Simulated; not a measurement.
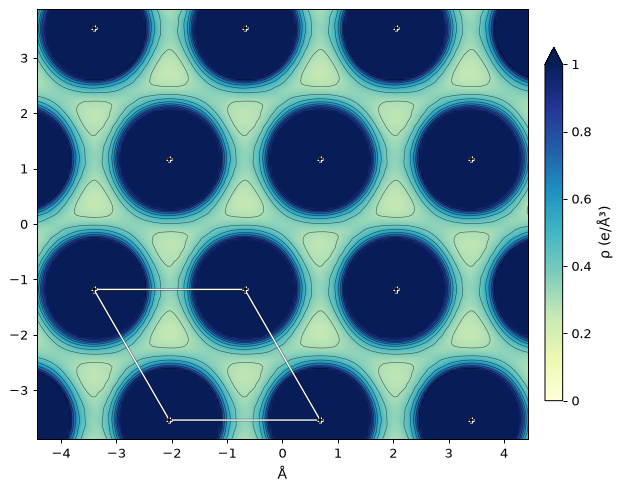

The valence electron density on a plane through atoms (crosses mark nuclei in the plane).

These are results of DFT PBE, scalar-relativistic, plane waves, PAW, not measurements.

Candidates:
A. Sb, a = 3.11 Å, b = 3.11 Å, c = 3.11 Å, α = 90.00°, β = 90.00°, γ = 90.00°. Space group Pm-3m; computed without spin polarisation.
B. Rh, a = 2.72 Å, b = 2.72 Å, c = 4.38 Å, α = 90.00°, β = 90.00°, γ = 120.00°. Space group P6₃/mmc; a cell that goes back to a database of computed crystals (as listed there, or changed since), not necessarily the ambient phase; computed without spin polarisation.
C. TiAl3, a = 3.85 Å, b = 3.85 Å, c = 8.62 Å, α = 90.00°, β = 90.00°, γ = 90.00°. Space group I4/mmm; a cell that goes back to a database of computed crystals (as listed there, or changed since), not necessarily the ambient phase; computed without spin polarisation.

Q: Which system is this?

A: Candidate B: Rh on the (001) plane of the conventional cell, which holds Rh. Rh–Rh (2.72 Å): ρ at the midpoint is about 0.35 e/Å³.

Run times: 3 timed runs behind this (PBE cell relaxation) took 9.7 to 82 s of wall time each, on one thread of Arm Neoverse V2 or Intel Xeon Platinum 8488C (Sapphire Rapids). The hosts were shared, and the program was a development build.
